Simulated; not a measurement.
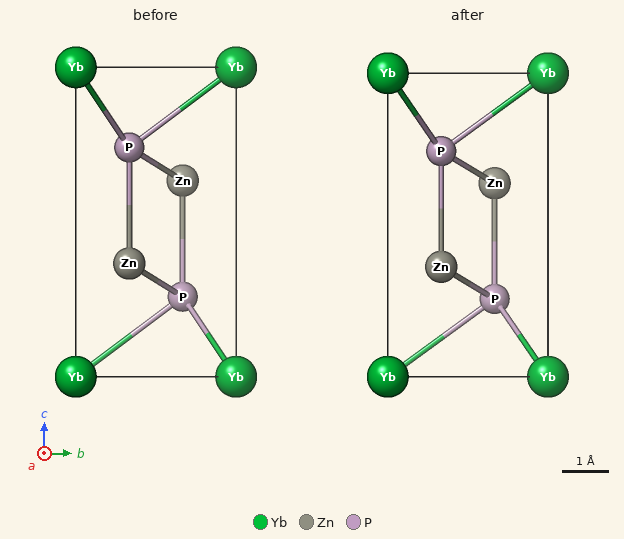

The structure of solid YbZn2P2 (set up in P-3m1) before (left) and after (right) a relaxation, at one scale.

The picture is a ball-and-stick view of the cell of the calculation, seen along the a axis.

Theory: DFT PBE, scalar-relativistic, plane waves, PAW.

Input
```yaml
crystal:
  lattice:
    - [4.04840373, 0.0, 0.0]
    - [-2.02420187, 3.50602048, 0.0]
    - [0.0, 0.0, 6.76640449]
  atoms:
    - { symbol: Yb, position: [0.0, 0.0, 0.0] }
    - { symbol: Zn, position: [0.3333333333, 0.6666666667, 0.634] }
    - { symbol: Zn, position: [0.6666666667, 0.3333333333, 0.366] }
    - { symbol: P, position: [0.3333333333, 0.6666666667, 0.2589] }
    - { symbol: P, position: [0.6666666667, 0.3333333333, 0.7411] }
basis:
  ecutwfc: 420
kpoints:
  mp_grid: { grid: [9, 9, 6] }
hamiltonian:
  xc: pbe
scf:
  occupations: { method: gaussian, width: 0.05 }
output:
  forces: true
  stress: true
  eigenvalues: true
  write_density: true
  write_potential: true
  elf: true
  volumetric_format: npy
relax:
  adjacent_minimum: "off"
  f_tol: 0.005
  max_steps: 80
  cell: { stress_tol: 0.05 }
```

Run as
```bash
dft run input.yaml --threads 8 --pin off --max-ram 14336MiB --backend cpu --events-out ev --progress --plain --runs-dir out
```

**Describe what moved and what it gained.**

The largest moves relative to the cell, 0.023 Å, are those of Zn2 and Zn3. Zn3 goes along −c. Largest moves by element: Zn 0.023 Å, P 0.016 Å. Yb stays in place. The drawn cell changes as follows: a = b 4.048 → 4.045 Å (−0.1 %), c 6.766 → 6.638 Å (−1.9 %); the volume changes by −2.1 %. Among the contacts that change: Yb1–P4 2.921 → 2.890 Å, Zn2–P4 2.538 → 2.529 Å, Zn2–P5 2.447 → 2.439 Å. The space group stays P-3m1 (No. 164). The energy falls by 3.0 meV per atom in 4 accepted moves (5 points after the start). Largest force component: 0.073 eV/Å at the start, 0.0018 eV/Å at the end. Pressure: −1.24 GPa at the start and −0.01 GPa at the end. At 1 point the geometry stayed and the basis and grid were re-selected for the new cell (energy shift of 0.2 meV per atom at most each time).

Limits of the set-up: 4f states are treated without a Hubbard U.

Time and hardware: the PBE cell relaxation behind this (5 atoms in its input) took 14 s on 8 threads of Arm Neoverse V2, with a peak memory of 0.65 GiB. The host was shared with other jobs. The program was a development build.
